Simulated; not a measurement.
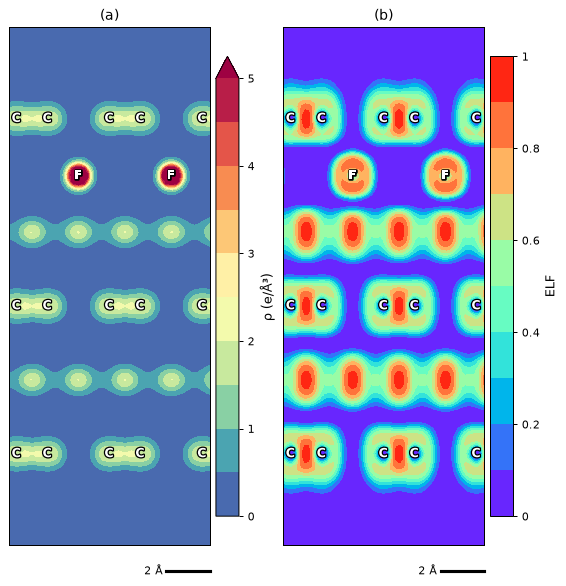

C₁₀F (slab). (a) valence charge density (pseudo); (b) electron localisation function on the (110) plane of the calculation cell, a cut from vacuum to vacuum.

Computed without spin polarisation.

The calculation used DFT PBE+D3(BJ), scalar-relativistic, plane waves, PAW.

In a PAW calculation such maps are meaningful between the atoms, not at the nuclei.

```
CELL_PARAMETERS angstrom
2.46554 0.00000 0.00000
-1.23277 2.13415 0.00000
0.00000 0.00000 32.59797
ATOMIC_POSITIONS crystal
C 0.08331 0.16662 0.26075
C 0.41669 0.83338 0.26075
C 0.58331 0.16662 0.36504
C 0.91669 0.83338 0.36504
C 0.08319 0.16638 0.46933
C 0.41681 0.83362 0.46933
C 0.58334 0.16668 0.57385
C 0.91666 0.83332 0.57385
C 0.08341 0.16681 0.73367
C 0.41659 0.83319 0.73367
F 0.75000 0.50000 0.65312
```

Read the bonding off the picture.

Answer. The section cuts through C and F sites. Atoms just off the plane (C, 0.6 Å away) can leave unmarked features too. C–C (1.42 Å): the density is about 2 e/Å³ at the midpoint; the ELF peaks at about 0.95 between the atoms. The density dies away to nearly zero in the vacuum.

Does the calculation make it a metal, or give it a gap?

Answer. It has no gap at the Fermi level in this calculation.

Run time: the PBE+D3(BJ) relaxation behind this (11 atoms in its input) took 7.9 min on one thread of AMD EPYC 7R43 (Zen 3), with a peak memory of 0.58 GiB. Launch command: `dft run input.yaml --threads 1 --pin off --max-ram 2560MiB --backend cpu --events-out ev --progress --plain --runs-dir out`. The host was shared, so the time is rough. The program was a development build.
